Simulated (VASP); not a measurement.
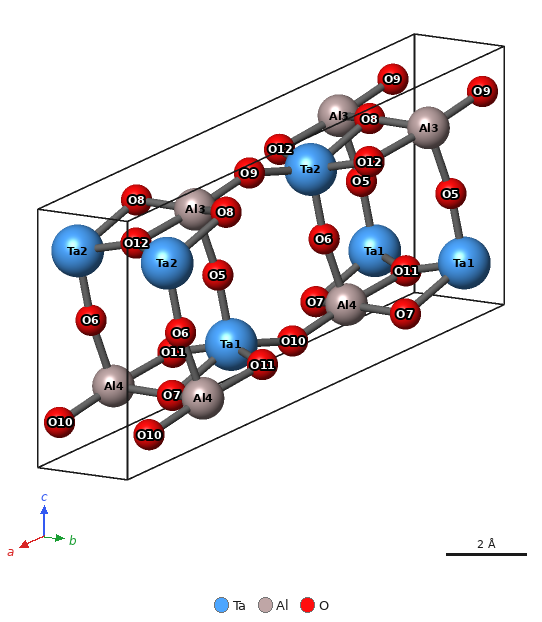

Figure 1. The structure as given in the input (ball-and-stick view of the cell 2 times as large as that of the calculation, set on its symmetry axes, seen at an oblique angle; atoms are numbered from 1 in the order of the input). An atom can appear more than once, as a periodic image.

## TaAlO4: geometry relaxation (part 1 of 4)

System: TaAlO4 (C2/m, 12 atoms in the cell).
Method: Kohn-Sham DFT of a periodic cell, PBE, VASP PAW PBE potentials, recommended, no spin polarisation (VASP 6.6.1).

The structure derives from an entry of the Crystallography Open Database.

## INCAR
```
ALGO = Normal ; EDIFF = 1E-7
EDIFFG = -0.005 ; ENCUT = 520
GGA = PE ; IBRION = 2
ISIF = 3 ; ISMEAR = 0
KPAR = 4 ; LASPH = T
LCHARG = F ; LREAL = F
LWAVE = F ; NELM = 120
NSW = 60 ; POTIM = 0.3
PREC = Accurate ; SIGMA = 0.03
```

## KPOINTS
```
k-points
0
Gamma
  8 8 4
```

## POSCAR
```
TaAlO4                                  
1.0
    6.1329284398     -1.9061962339      0.0038722194
    6.1329284398      1.9061962339      0.0038722194
   -1.9822589129      0.0000000000      6.2042001550
  Ta              Al              O             
     2     2     8
Direct
     0.1055751177078157    0.1055751177078157    0.2328826775906429
     0.8944248822921845    0.8944248822921845    0.7671173224093574
     0.2006447725372651    0.2006447725372651    0.8201784652867228
     0.7993552274627348    0.7993552274627348    0.1798215347132772
     0.1411263604774873    0.1411263604774873    0.5255636518544176
     0.8588736395225125    0.8588736395225125    0.4744363481455824
     0.2619409405324506    0.2619409405324506    0.1418167690253598
     0.7380590594675493    0.7380590594675493    0.8581832309746402
     0.0573123986137444    0.0573123986137444    0.8638769008248370
     0.9426876013862556    0.9426876013862556    0.1361230991751631
     0.6416304763727366    0.6416304763727366    0.2033699838368584
     0.3583695236272633    0.3583695236272633    0.7966300161631414
```

Machine: 4 threads of Intel Xeon @ 2.50GHz (Skylake/Cascade Lake), 64 GiB of memory available, shared host.

Launch command:
```bash
cat potpaw_PBE.64/Ta_pv/POTCAR potpaw_PBE.64/Al/POTCAR potpaw_PBE.64/O/POTCAR > POTCAR
mpirun -np 4 vasp_std > vasp.out
```

## OSZICAR
```
N       E                     dE             d eps       ncg     rms          rms(c)
DAV:   1     0.638259029565E+03    0.63826E+03   -0.42430E+04  7028   0.165E+03
DAV:   2    -0.796252394603E+02   -0.71788E+03   -0.70394E+03  8903   0.427E+02
DAV:   3    -0.125019052205E+03   -0.45394E+02   -0.45231E+02  7790   0.115E+02
DAV:   4    -0.125820655639E+03   -0.80160E+00   -0.80015E+00  9080   0.161E+01
DAV:   5    -0.125834153384E+03   -0.13498E-01   -0.13489E-01  8487   0.198E+00    0.510E+01
DAV:   6    -0.106254714498E+03    0.19579E+02   -0.10353E+02  8274   0.540E+01    0.191E+01
DAV:   7    -0.106142687763E+03    0.11203E+00   -0.57907E+00  8192   0.132E+01    0.124E+01
DAV:   8    -0.106088481078E+03    0.54207E-01   -0.71369E-01  8671   0.573E+00    0.111E+00
DAV:   9    -0.106075586244E+03    0.12895E-01   -0.71163E-02  8161   0.187E+00    0.433E-01
DAV:  10    -0.106078244170E+03   -0.26579E-02   -0.28430E-02  8715   0.100E+00    0.218E-01
DAV:  11    -0.106078096625E+03    0.14755E-03   -0.32525E-03  9064   0.411E-01    0.133E-01
DAV:  12    -0.106078777779E+03   -0.68115E-03   -0.27771E-03  8088   0.313E-01    0.706E-02
DAV:  13    -0.106078755406E+03    0.22373E-04   -0.52359E-04  8809   0.151E-01    0.225E-02
DAV:  14    -0.106078785455E+03   -0.30048E-04   -0.14904E-04  8264   0.623E-02    0.135E-02
DAV:  15    -0.106078787348E+03   -0.18938E-05   -0.11075E-05  8382   0.223E-02    0.688E-03
DAV:  16    -0.106078788414E+03   -0.10652E-05   -0.70497E-06  8029   0.153E-02    0.256E-03
DAV:  17    -0.106078788587E+03   -0.17306E-06   -0.84874E-07  7982   0.503E-03    0.136E-03
DAV:  18    -0.106078788619E+03   -0.32176E-07   -0.15157E-07  4893   0.226E-03
   1 F= -.10607879E+03 E0= -.10607879E+03  d E =-.106079E+03
       N       E                     dE             d eps       ncg     rms          rms(c)
DAV:   1    -0.106078792629E+03   -0.40421E-05   -0.15616E-03  7505   0.236E-01    0.114E-02
DAV:   2    -0.106078796574E+03   -0.39458E-05   -0.57558E-05  7732   0.435E-02    0.664E-03
DAV:   3    -0.106078796026E+03    0.54887E-06   -0.17652E-06  8411   0.895E-03    0.342E-03
DAV:   4    -0.106078795893E+03    0.13230E-06   -0.48223E-07  7909   0.422E-03    0.130E-03
DAV:   5    -0.106078795910E+03   -0.16409E-07   -0.71169E-08  4610   0.188E-03
   2 F= -.10607880E+03 E0= -.10607880E+03  d E =-.729093E-05
       N       E                     dE             d eps       ncg     rms          rms(c)
DAV:   1    -0.106078796022E+03   -0.12828E-06   -0.20954E-04  7490   0.866E-02    0.428E-03
DAV:   2    -0.106078796553E+03   -0.53159E-06   -0.77835E-06  7740   0.160E-02    0.243E-03
DAV:   3    -0.106078796478E+03    0.75563E-07   -0.20773E-07  5688   0.327E-03
   3 F= -.10607880E+03 E0= -.10607880E+03  d E =-.785883E-05
       N       E                     dE             d eps       ncg     rms          rms(c)
DAV:   1    -0.106078800414E+03   -0.38612E-05   -0.10395E-03  7350   0.184E-01    0.968E-03
DAV:   2    -0.106078802234E+03   -0.18194E-05   -0.26534E-05  7580   0.288E-02    0.552E-03
DAV:   3    -0.106078802105E+03    0.12867E-06   -0.10055E-06  8471   0.683E-03    0.247E-03
DAV:   4    -0.106078802123E+03   -0.18025E-07   -0.16064E-07  4575   0.265E-03
   4 F= -.10607880E+03 E0= -.10607880E+03  d E =-.564549E-05
       N       E                     dE             d eps       ncg     rms          rms(c)
DAV:   1    -0.106078802053E+03    0.52013E-07   -0.51434E-03  7130   0.409E-01    0.220E-02
DAV:   2    -0.106078811113E+03   -0.90601E-05   -0.13255E-04  7455   0.642E-02    0.124E-02
DAV:   3    -0.106078810267E+03    0.84599E-06   -0.48523E-06  8495   0.152E-02    0.557E-03
DAV:   4    -0.106078810185E+03    0.82371E-07   -0.93105E-07  8257   0.585E-03
   5 F= -.10607881E+03 E0= -.10607881E+03  d E =-.137072E-04
       N       E                     dE             d eps       ncg     rms          rms(c)
DAV:   1    -0.106078813136E+03   -0.28688E-05   -0.42079E-04  7180   0.111E-01    0.438E-03
DAV:   2    -0.106078813727E+03   -0.59109E-06   -0.79948E-06  7715   0.152E-02    0.262E-03
DAV:   3    -0.106078813655E+03    0.71744E-07   -0.25745E-07  5820   0.336E-03
   6 F= -.10607881E+03 E0= -.10607881E+03  d E =-.347048E-05
       N       E                     dE             d eps       ncg     rms          rms(c)
DAV:   1    -0.106078816155E+03   -0.24279E-05   -0.37962E-03  7100   0.335E-01    0.128E-02
DAV:   2    -0.106078821675E+03   -0.55196E-05   -0.73890E-05  7610   0.461E-02    0.801E-03
DAV:   3    -0.106078820899E+03    0.77568E-06   -0.22910E-06  8718   0.969E-03    0.410E-03
DAV:   4    -0.106078820599E+03    0.29979E-06   -0.65708E-07  7770   0.502E-03    0.119E-03
DAV:   5    -0.106078820567E+03    0.32389E-07   -0.11545E-07  4430   0.196E-03
   7 F= -.10607882E+03 E0= -.10607882E+03  d E =-.103818E-04
       N       E                     dE             d eps       ncg     rms          rms(c)
DAV:   1    -0.106078802442E+03    0.18157E-04   -0.15238E-02  7030   0.672E-01    0.253E-02
DAV:   2    -0.106078825416E+03   -0.22974E-04   -0.30008E-04  7565   0.929E-02    0.158E-02
DAV:   3    -0.106078822508E+03    0.29075E-05   -0.89838E-06  8689   0.191E-02    0.815E-03
DAV:   4    -0.106078821426E+03    0.10829E-05   -0.25455E-06  8120   0.990E-03    0.232E-03
DAV:   5    -0.106078821365E+03    0.60845E-07   -0.52233E-07  7810   0.393E-03
   8 F= -.10607882E+03 E0= -.10607882E+03  d E =-.111798E-04
       N       E                     dE             d eps       ncg     rms          rms(c)
DAV:   1    -0.106078818667E+03    0.27584E-05   -0.34193E-03  7040   0.318E-01    0.118E-02
DAV:   2    -0.106078823878E+03   -0.52108E-05   -0.66822E-05  7505   0.439E-02    0.770E-03
DAV:   3    -0.106078823256E+03    0.62187E-06   -0.20920E-06  8668   0.916E-03    0.396E-03
DAV:   4    -0.106078823075E+03    0.18099E-06   -0.57385E-07  7692   0.474E-03    0.105E-03
DAV:   5    -0.106078823105E+03   -0.29894E-07   -0.11051E-07  4135   0.193E-03
   9 F= -.10607882E+03 E0= -.10607882E+03  d E =-.129201E-04
       N       E                     dE             d eps       ncg     rms          rms(c)
DAV:   1    -0.106078825913E+03   -0.28381E-05   -0.83633E-04  7040   0.159E-01    0.799E-03
DAV:   2    -0.106078827234E+03   -0.13210E-05   -0.17249E-05  7715   0.231E-02    0.450E-03
DAV:   3    -0.106078827076E+03    0.15784E-06   -0.41131E-07  6760   0.385E-03    0.216E-03
DAV:   4    -0.106078827004E+03    0.72200E-07   -0.16938E-07  4663   0.285E-03
  10 F= -.10607883E+03 E0= -.10607883E+03  d E =-.389918E-05
```

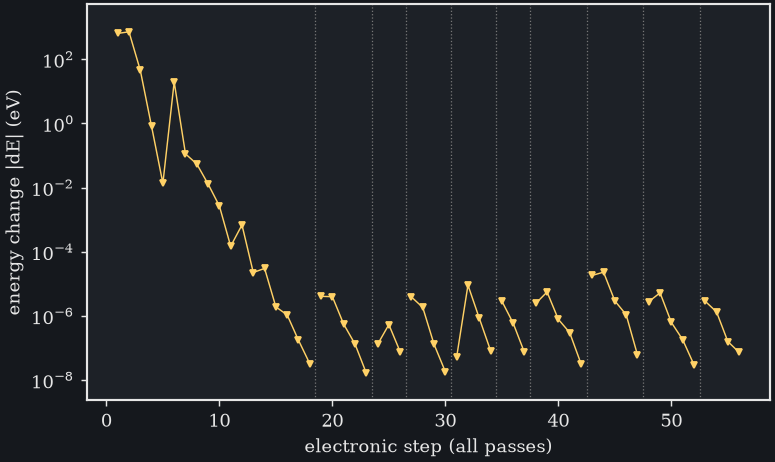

Figure 2. Convergence of the self-consistent field: energy change |dE| against the electronic step. Each stretch between dotted lines is the SCF of one geometry step of a relaxation. The 10 ionic steps take 3 to 18 electronic steps each. The density is held fixed in the first few steps, and dE rises again when its update begins.

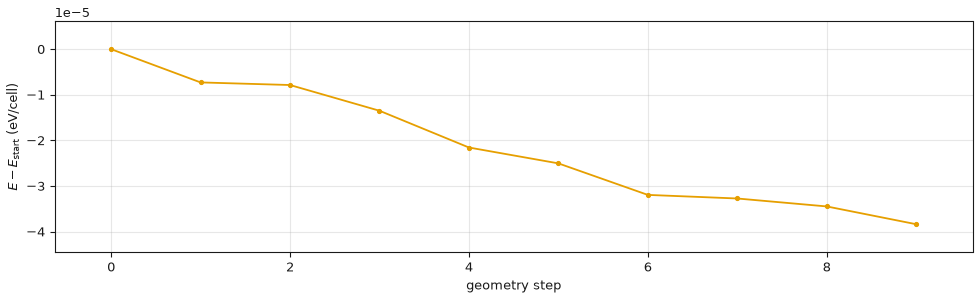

Figure 3. Progress of the relaxation, step by step (steps are counted from 0). The atoms keep their places (all moves are under 0.005 Å). The cell doesn't change. The space group stays C2/m (No. 12). Over 9 geometry steps the energy falls by next to nothing (0.0 meV per cell of the calculation). The largest force component goes from 0.0076 to 0.0049 eV/Å. (Atoms are counted from 1 in the order of the input.)

## Parts of OUTCAR
```
EDIFF = 1E-7
   EDIFFG = -0.005
   ENCUT = 520
   GGA = PE
   IBRION = 2
   ISIF = 3
   ISMEAR = 0
   LASPH = T
   LREAL = F
   NELM = 120
   NSW = 60
   POTIM = 0.3
   PREC = Accurate

 ion  position               nearest neighbor table
   1  0.106  0.106  0.233-   5 1.82  10 1.90  11 1.98  11 1.98   7 2.17   9 2.29   4 3.15   4 3.15
                             3 3.24   2 3.34
   2  0.894  0.894  0.767-   6 1.82   9 1.90  12 1.98  12 1.98   8 2.17  10 2.29   3 3.15   3 3.15
                             4 3.24   1 3.34
   3  0.201  0.201  0.820-   5 1.83   9 1.86   8 1.96   8 1.96  12 1.99   7 2.00   4 2.98   4 2.98
                             2 3.15   2 3.15   1 3.24
   4  0.799  0.799  0.180-   6 1.83  10 1.86   7 1.96   7 1.96  11 1.99   8 2.00   3 2.98   3 2.98
                             1 3.15   1 3.15   2 3.24
   5  0.141  0.141  0.526-   1 1.82   3 1.83
   6  0.859  0.859  0.474-   2 1.82   4 1.83
   7  0.262  0.262  0.142-   4 1.96   4 1.96   3 2.00   1 2.17
   8  0.738  0.738  0.858-   3 1.96   3 1.96   4 2.00   2 2.17
   9  0.057  0.057  0.864-   3 1.86   2 1.90   1 2.29
  10  0.943  0.943  0.136-   4 1.86   1 1.90   2 2.29
  11  0.642  0.642  0.203-   1 1.98   1 1.98   4 1.99
  12  0.358  0.358  0.797-   2 1.98   2 1.98   3 1.99

  LATTYP: Found a base centered monoclinic cell.
 ALAT       =    12.2658593244
 B/A-ratio  =     0.3108133207
 C/A-ratio  =     0.5310003102
 COS(beta)  =    -0.3037445282

  Lattice vectors:

 A1 = (   6.1329284398,  -1.9061962339,   0.0038722194)
 A2 = (   6.1329284398,   1.9061962339,   0.0038722194)
 A3 = (  -1.9822589129,   0.0000000000,   6.2042001550)

Analysis of symmetry for initial positions (statically):
=====================================================================
 Subroutine PRICEL returns:
 Original cell was already a primitive cell.

 Routine SETGRP: Setting up the symmetry group for a
 base centered monoclinic supercell.

 Subroutine GETGRP returns: Found  4 space group operations
 (whereof  4 operations were pure point group operations)
 out of a pool of  4 trial point group operations.

The static configuration has the point symmetry C_2h.

Analysis of symmetry for dynamics (positions and initial velocities):
=====================================================================
 Subroutine PRICEL returns:
 Original cell was already a primitive cell.

 Routine SETGRP: Setting up the symmetry group for a
 base centered monoclinic supercell.

 Subroutine GETGRP returns: Found  4 space group operations
 (whereof  4 operations were pure point group operations)
 out of a pool of  4 trial point group operations.

The dynamic configuration has the point symmetry C_2h.

 Subroutine INISYM returns: Found  4 space group operations
 (whereof  4 operations are pure point group operations),
 and found     1 'primitive' translations

----------------------------------------------------------------------------------------

                                     Primitive cell

  volume of cell :     145.0905

  direct lattice vectors                    reciprocal lattice vectors
     6.132928440 -1.906196234  0.003872219     0.081510678 -0.262302480  0.026042885
     6.132928440  1.906196234  0.003872219     0.081510678  0.262302480  0.026042885
    -1.982258913  0.000000000  6.204200155    -0.000101746  0.000000000  0.161148623

  length of vectors
     6.422336827  6.422336827  6.513175106     0.275907255  0.275907255  0.161148655

  position of ions in fractional coordinates (direct lattice)
     0.105575118  0.105575118  0.232882678
     0.894424882  0.894424882  0.767117322
     0.200644773  0.200644773  0.820178465
     0.799355227  0.799355227  0.179821535
     0.141126360  0.141126360  0.525563652
     0.858873640  0.858873640  0.474436348
     0.261940941  0.261940941  0.141816769
     0.738059059  0.738059059  0.858183231
     0.057312399  0.057312399  0.863876901
     0.942687601  0.942687601  0.136123099
     0.641630476  0.641630476  0.203369984
     0.358369524  0.358369524  0.796630016

  ion indices of the primitive-cell ions
   primitive index   ion index
                 1           1
                 2           2
                 3           3
                 4           4
                 5           5
                 6           6
                 7           7
                 8           8
                 9           9
                10          10
                11          11
                12          12

----------------------------------------------------------------------------------------

 KPOINTS: k-points

Automatic generation of k-mesh.
 Grid dimensions read from file:
 generate k-points for:    8    8    4

 Generating k-lattice:

  Cartesian coordinates                     Fractional coordinates (reciprocal lattice)
     0.010188835 -0.032787810  0.003255361     0.125000000 -0.000000000  0.000000000
     0.010188835  0.032787810  0.003255361    -0.000000000  0.125000000  0.000000000
    -0.000025437  0.000000000  0.040287156     0.000000000  0.000000000  0.250000000

  Length of vectors
     0.034488407  0.034488407  0.040287164

  Shift w.r.t. Gamma in fractional coordinates (k-lattice)
     0.000000000  0.000000000  0.000000000

 Subroutine IBZKPT returns following result:
 ===========================================

 Found     78 irreducible k-points:

 Following reciprocal coordinates:
            Coordinates               Weight
  0.000000  0.000000  0.000000      1.000000
  0.125000 -0.000000 -0.000000      4.000000
  0.250000 -0.000000 -0.000000      4.000000
  0.375000 -0.000000 -0.000000      4.000000
  0.500000 -0.000000 -0.000000      2.000000
  0.125000  0.125000  0.000000      2.000000
  0.250000  0.125000 -0.000000      4.000000
  0.375000  0.125000  0.000000      4.000000
  0.500000  0.125000 -0.000000      4.000000
 -0.375000  0.125000 -0.000000      4.000000
 -0.250000  0.125000  0.000000      4.000000
 -0.125000  0.125000  0.000000      2.000000
  0.250000  0.250000  0.000000      2.000000
  0.375000  0.250000 -0.000000      4.000000
  0.500000  0.250000 -0.000000      4.000000
 -0.375000  0.250000  0.000000      4.000000
 -0.250000  0.250000  0.000000      2.000000
  0.375000  0.375000 -0.000000      2.000000
  0.500000  0.375000 -0.000000      4.000000
 -0.375000  0.375000  0.000000      2.000000
  0.500000  0.500000  0.000000      1.000000
  0.000000  0.000000  0.250000      2.000000
  0.125000 -0.000000  0.250000      4.000000
  0.250000 -0.000000  0.250000      4.000000
 [... further k-points ...]
   k-points           NKPTS =     78   k-points in BZ     NKDIM =     78   number of bands    NBANDS=     45
   number of dos      NEDOS =    301   number of ions     NIONS =     12
   total plane-waves  NPLWV = 110592
   dimension x,y,z NGX =    48 NGY =   48 NGZ =   48
   dimension x,y,z NGXF=    96 NGYF=   96 NGZF=   96
   ions per type =               2   2   8
   NGX,Y,Z   is equivalent  to a cutoff of  12.43, 12.43, 12.25 a.u.
   NGXF,Y,Z  is equivalent  to a cutoff of  24.85, 24.85, 24.50 a.u.
 SYSTEM =  unknown system
   PREC   = accura    normal or accurate (medium, high low for compatibility)
   ISTART =      0    job   : 0-new  1-cont  2-samecut
   ICHARG =      2    charge: 1-file 2-atom 10-const
   ISPIN  =      1    spin polarized calculation?
   LNONCOLLINEAR =      F non collinear calculations
   LSORBIT =      F    spin-orbit coupling
   LASPH  =      T    aspherical Exc in radial PAW
   ENCUT  =  520.0 eV  38.22 Ry    6.18 a.u.  11.94 11.94 12.11*2*pi/ulx,y,z
   NELM   =    120;   NELMIN=  2; NELMDL= -5     # of ELM steps
   EDIFF  = 0.1E-06   stopping-criterion for ELM
   LREAL  =      F    real-space projection
   EDIFFG = -.5E-02   stopping-criterion for IOM
   NSW    =     60    number of steps for IOM
   IBRION =      2    ionic relax: 0-MD 1-quasi-New 2-CG
   NFREE  =      1    steps in history (QN), initial steepest desc. (CG)
   ISIF   =      3    stress and relaxation
   ISYM   =      2    0-nonsym 1-usesym 2-fastsym
   POTIM  = 0.3000    time-step for ionic-motion
   TEBEG  =    0.0;   TEEND  =   0.0 temperature during run
   PSTRESS=    0.0 pullay stress
   NELECT =      76.0000    total number of electrons
   NUPDOWN=      -1.0000    fix difference up-down
   EMIN   =  10.00;   EMAX   =-10.00  energy-range for DOS
   EFERMI =   0.00;   METHOD = LEGACY
   ISMEAR =     0;   SIGMA  =   0.03  broadening in eV -4-tet -1-fermi 0-gaus
   EFERMI_NEDOS =   21; number of points for ismear=-14 and -15
   IALGO  =     38    algorithm
   IMIX   =      4    mixing-type and parameters
     AMIX     =   0.40;   BMIX     =  1.00
     AMIX_MAG =   1.60;   BMIX_MAG =  1.00
  volume/ion in A,a.u.               =      12.09        81.59
  Fermi-wavevector in a.u.,A,eV,Ry     =   1.319673  2.493821 23.695054  1.741537
  Thomas-Fermi vector in A             =   2.449554
   LORBIT       =      0    0 simple, 1 ext, 2 COOP (PROOUT), +10 PAW based schemes
   GGA     = PE    functional components
   LHFCALC =     F    Hartree Fock is set to
   AEXX    =    0.0000 exact exchange contribution
   IVDW    =     0    specifies the selected vdW correction
   LEPSILON=     F    determine dielectric tensor
   LRPA    =     F    only Hartree local field effects (RPA)
 conjugate gradient relaxation of ions
 non-spin polarized calculation
 Gauss-broadening in eV      SIGMA  =   0.03
  energy-cutoff  :      520.00
  volume of cell :      145.09
 maximum number of plane-waves:      3929
   NGX = 23   NGY = 23   NGZ = 25

--------------------------------------- Ionic step        1  -------------------------------------------

 number of electron      75.9999983 magnetization
```

The PBE cell relaxation behind this (12 atoms in its input) took 11 min on 4 MPI ranks of Intel Xeon Platinum 8259CL (Skylake/Cascade Lake). The machine was shared with other jobs.
